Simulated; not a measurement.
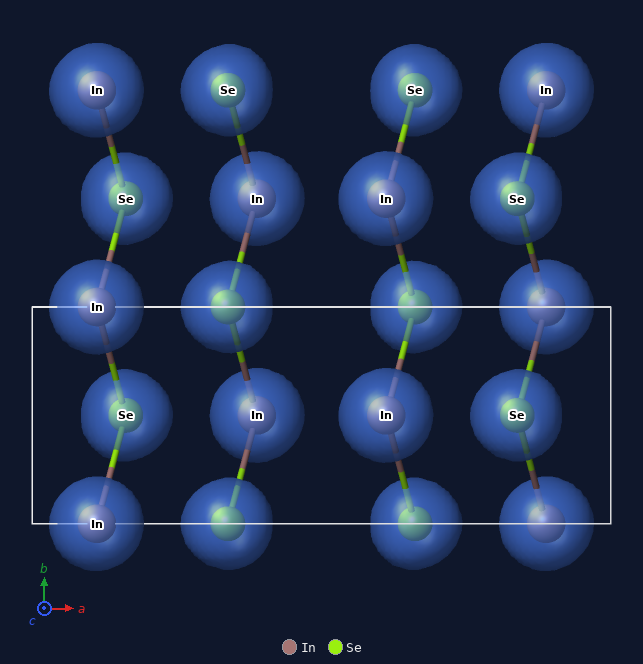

InSe. Isosurface of the valence pseudo-density at 0.8 e/Å³ (blue), seen along the c axis. Sticks mark near contacts.

Space group C2/m; the program warned that the cutoff is below the recommended one.

Computed with DFT r2SCAN, scalar-relativistic, plane waves, PAW.

The calculation's input:

```
crystal:
  lattice:
    - [5.8679031274, -2.055, 0.0]
    - [5.8679031274, 2.055, 0.0]
    - [-1.5994149714, 0.0, 4.3236525935]
  atoms:
    - { symbol: In, position: [0.884, 0.884, 0.005] }
    - { symbol: In, position: [0.116, 0.116, 0.995] }
    - { symbol: Se, position: [0.66, 0.66, 0.642] }
    - { symbol: Se, position: [0.34, 0.34, 0.358] }
scf:
  occupations: { method: gaussian, width: 0.05 }
output:
  forces: true
  stress: true
  eigenvalues: true
  write_density: true
  write_potential: true
  elf: true
  volumetric_format: npy
hamiltonian:
  xc: r2scan
basis:
  ecutwfc: 450
kpoints:
  mp_grid: { grid: [10, 10, 12] }
relax:
  f_tol: 0.004
  max_steps: 60
  cell: { stress_tol: 0.03, p_target: 0 }
```

Run with:

```sh
dft run input.yaml --threads 4 --pin off --max-ram 10240MiB --backend cpu --events-out ev --progress --plain --runs-dir out
```

Below, planes, directions and counts refer to the conventional cell (a = 11.63 Å, b = 4.10 Å, c = 5.08 Å, α = 90.00°, β = 109.67°, γ = 90.00°).

The fields are those of the relaxed geometry.

### What does this surface tell about the bonding?

At this value the density breaks into separate islands; it holds about 70 % of the electrons treated as valence (semicore included). It bridges none of the near contacts. It is pinched off along the shortest In–Se (2.68 Å) and In–In (2.80 Å) contacts. On the grid the lowest density along these lines, outside the cores, is 0.37 e/Å³ (In–Se, 2.68 Å) and 0.34 e/Å³ (In–In, 2.80 Å).

Run time: the r2SCAN cell relaxation behind this (4 atoms in its input) took 4.8 min of wall time on 4 threads of Intel Xeon Platinum 8488C (Sapphire Rapids), with a peak memory of 1.6 GiB. The host was shared with other jobs. The program was a development build.
